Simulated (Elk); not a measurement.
The cell below is CaHg (Pm-3m, No. 221). Origin of the cell: the input geometry of an electronic-structure calculation (not necessarily at equilibrium).

```yaml
crystal:
  lattice:
    - [3.75465, 0.00000, 0.00000]
    - [0.00000, 3.75465, 0.00000]
    - [0.00000, 0.00000, 3.75465]
  atoms:
    - { symbol: Ca, position: [0.00000, 0.00000, 0.00000] }
    - { symbol: Hg, position: [0.50000, 0.50000, 0.50000] }
```

Atoms are hard spheres with covalent radii (Cordero): Ca 1.76 Å, Hg 1.32 Å.

Q: Find the largest hole by geometry, and further ones that a grid search gives (radius above 0.15 Å; smaller ones may be missed, and maxima closer than 0.25 Å are merged).

A:
```tsv
hole	site	x, y, z	radius (Å)	nearest atoms	shape
V1	12h	0.000, 0.384, 0.500	0.61	2 Ca + 2 Hg	4-coordinate
```

Nearest atoms are those whose sphere lies within 0.15 Å of the hole's sphere; in brackets, those within 0.5 Å. The largest sphere that fits anywhere has a diameter of 1.21 Å; the largest that can travel through the crystal, about 0.7 Å.

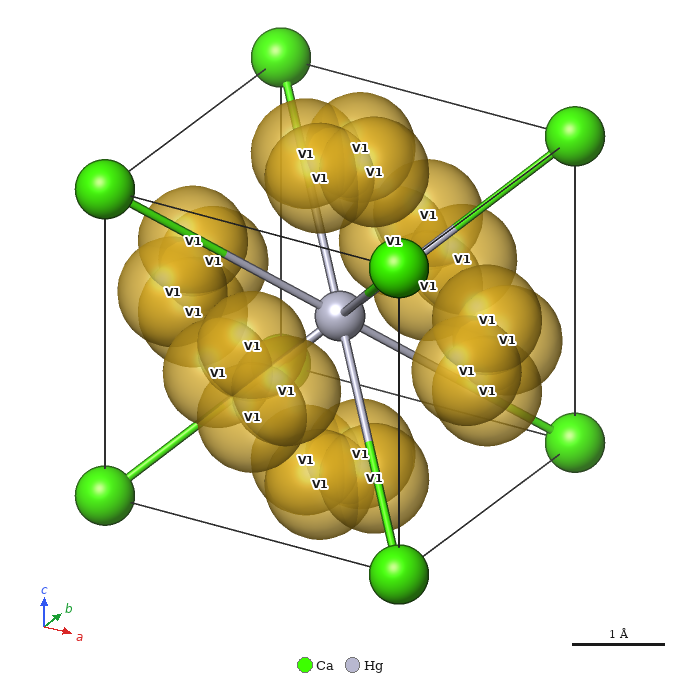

Translucent spheres (V1) fill the 1 hole listed first by a grid search for holes with a radius above 0.15 Å (the largest is sure; smaller ones may be missed, and maxima closer than 0.25 Å are merged) at their true size; atoms are drawn smaller than their model radii. View from a free direction.

Time and hardware: the run behind this (2 atoms in its input) took 84 s of wall time on one thread of Arm Neoverse N1. Command: `OMP_NUM_THREADS=1 elk`. The host was shared with other jobs, which can slow a run.
